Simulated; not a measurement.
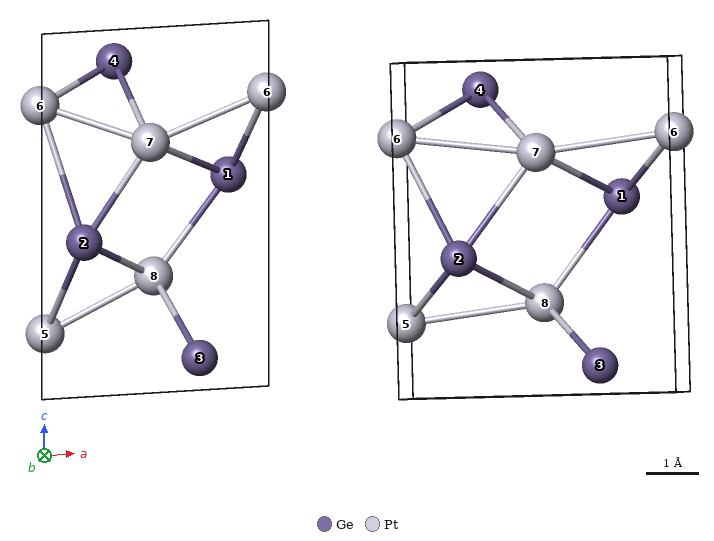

Two geometries of solid GePt (set up in P1), drawn at one scale. One is the start of a relaxation, the other its converged end. The picture is a ball-and-stick view of the cell of the calculation, seen along the b axis.

Level of theory: DFT PBEsol, scalar-relativistic, plane waves, PAW. (plane-wave cutoff 420 eV; k-point mesh 6 × 10 × 6; occupations gaussian; smearing width 0.15 eV; no spin polarisation; cell and atoms relaxed; force threshold 0.01 eV/Å; at most 80 steps)

> Which of the two is the end point?

The right one is the relaxed one. Case: all atoms moved at random, sigma 0.1 Å for each component, cell strained at random, sigma 0.1; relaxed back. The atom that moves furthest relative to the cell is Pt7 (0.35 Å roughly along [1 3 2]). By element the largest moves are Pt 0.35 Å, Ge 0.21 Å. Cell: a 4.448 → 5.376 Å (+20.9 %), b 3.807 → 3.832 Å (+0.7 %), c 7.071 → 6.502 Å (−8.0 %), α 90.4° → 89.9°, β 86.5° → 90.0°, γ 99.0° → 90.0°. Volume +13.5 %. Near-neighbour distances that change, for instance: Ge1–Ge2 2.578 → 3.206 Å, Ge3–Ge4 2.763 → 3.215 Å, Ge3–Pt7 3.056 → 2.612 Å, Ge4–Pt8 3.018 → 2.612 Å. Bond angles that change, for instance: Pt5–Ge2–Pt6 125.6° → 103.5°, Pt7–Ge4–Pt8 124.8° → 103.3°, Pt5–Ge1–Pt6 121.5° → 103.5°. Within 0.06 Å the space group is P1 at the start and Pnma at the end; at a tighter tolerance it can be lower. The energy falls by 792 meV per atom in 11 accepted moves (13 points after the start). Largest force component: 3.4 eV/Å at the start, 0.0048 eV/Å at the end. The pressure goes from 45.35 to 0.01 GPa. The SCF was repeated twice at an unchanged geometry on a basis and grid sized afresh for the cell, which shifted the energy by 26.4 meV per atom at most. The run took 11 min on 2 threads of Intel(R) Xeon(R) 6975P-C (Granite Rapids), with other jobs on the host, peak memory 1.5 GiB.
